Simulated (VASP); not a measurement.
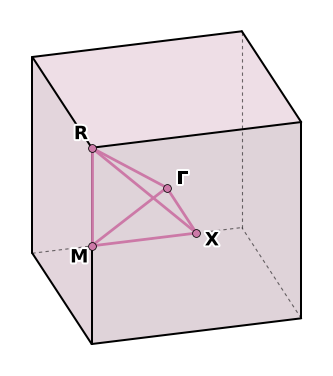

Crystal: SrB6, an entry of the Crystallography Open Database, as set up for an electronic-structure calculation. The figure shows the first Brillouin zone with its special points and a band path. The drawing is computed from the coordinates (standard cell, symmetry found to 0.002 Å).

Labels and path follow the convention of Hinuma et al. (2017), as computed by seekpath.

Question: What lattice type do the shape and the labels point to?

Answer: A simple cubic lattice (cP; extended symbol cP2). The zone is a cube: 6 faces (6 with 4 edges), 12 edges, 8 vertices.

Question: Write the standard path through the labelled points.

Answer: Γ–X–M–Γ–R–X | R–M

Cost: the PBEsol single point behind this (7 atoms in its input) took 22 s (wall time) on 2 MPI ranks of AMD EPYC 7R13 (Zen 3). Launch command: `mpirun -np 2 vasp_std > vasp.out`. The host was shared with other jobs, which can slow a run.
